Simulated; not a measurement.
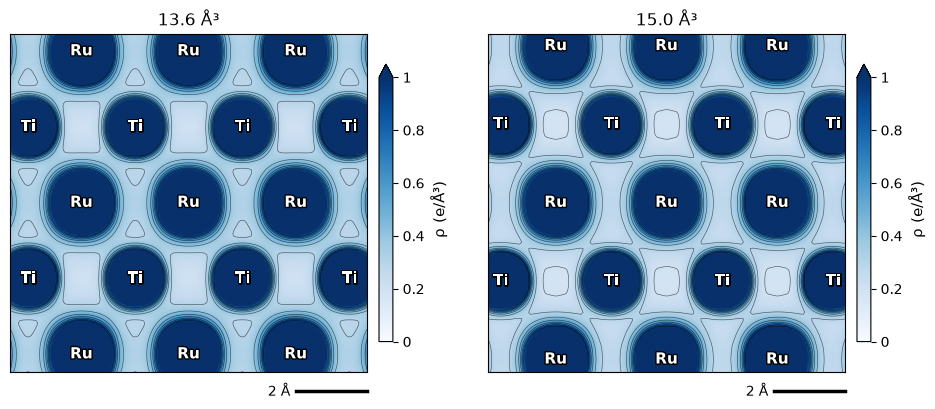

TiRu. The valence pseudo-density of cells scaled evenly to different volumes (given per atom above each panel), on the (101̄) plane of each (indices in the axes of the cell below), at one length scale and on one colour scale.

Theory: Kohn-Sham DFT of a periodic cell, HSE06, built-in PAW.

The density is the valence pseudo-density of a PAW calculation; it isn't the true density close to the nuclei.

The largest cell:

```
Ru Ti
1.0
     3.10736    0.00000    0.00000
     0.00000    3.10736    0.00000
     0.00000    0.00000    3.10736
Ru Ti
1 1
Direct
  0.00000 0.00000 0.00000
  0.50000 0.50000 0.50000
```

| volume (Å³/atom) | Ti–Ru contact in the plane (Å) | ρ at its midpoint (e/Å³) | pressure (GPa) | 
| --- | --- | --- | --- |
| 13.56 | 2.602 | 0.378 | 14.3 | 
| 14.71 | 2.674 | ? | ? | 
| 15.00 | 2.691 | 0.330 | −10.9 | 

Estimate the missing row, and compare with the calculation.

Over the known rows ln ρ falls by 1.53 per Å of Ti–Ru distance (the line through the two), which gives 0.339 e/Å³ at 2.674 Å; the calculation gives 0.339 e/Å³. For the pressure, a straight line in volume between the neighbouring rows gives −5.8 GPa; the calculation gives −6.8, lower because pressure rises ever faster on compression.

Cost: 3 timed runs behind this (HSE06 single point; inputs of 2 atoms) took 14 to 15 s of wall time each, on one NVIDIA H100 GPU, with 2 threads of AMD EPYC 7R13 (Zen 3). The hosts were shared, and the program was a development build.
